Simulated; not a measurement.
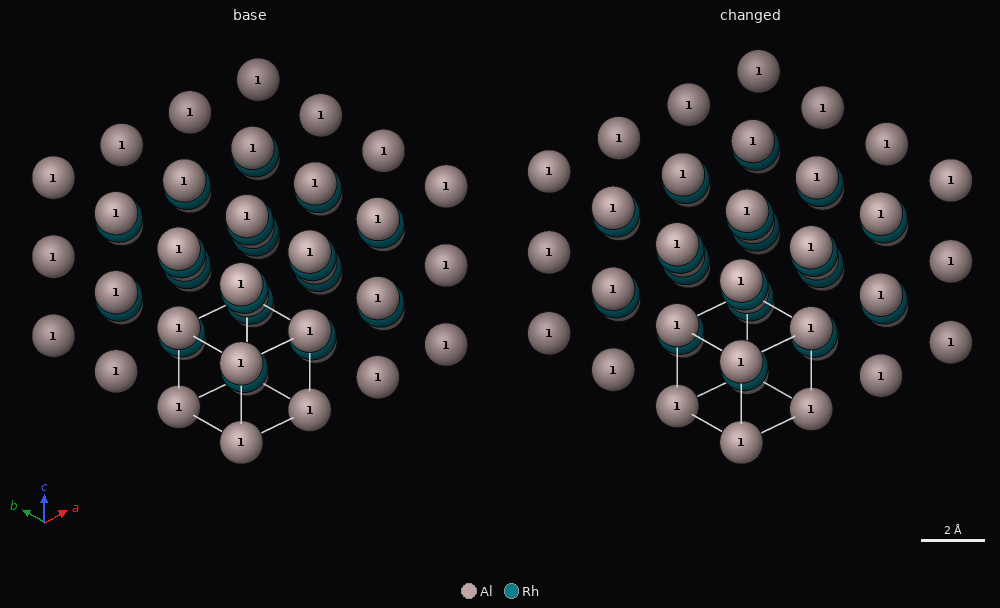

Left: a symmetric starting cell of AlRh. Right: the same structure after one change, at the same scale. The picture is a spheres-only view of the cell of the calculation, repeated 3 × 3 × 2 with one cell outlined, seen from a free direction.

Theory: DFT LDA, scalar-relativistic, plane waves, PAW. Set-up: plane-wave cutoff 420 eV; k-point mesh 14 × 14 × 14; occupations gaussian; smearing width 0.1 eV; no spin polarisation.

Which change leads from the left to the right?

All lengths are scaled by +2.3 % (volume +7.1 %), the atoms keeping their fractional coordinates. No relaxation follows. The starting cell wasn't computed here and needn't be at equilibrium, so the pressure needn't be due to the change alone.

And its effect?

The pressure is −17.7 GPa (not all of it need come from the change, since the unchanged cell can be under pressure at this level too). All forces vanish by symmetry. Among the bonded contacts that change: Al–Rh 2.578 → 2.638 Å. The space group stays Pm-3m (No. 221).

The LDA single point behind this (2 atoms in its input) took 1.9 s (wall time) on one thread (processor not recorded). The program was a development build.
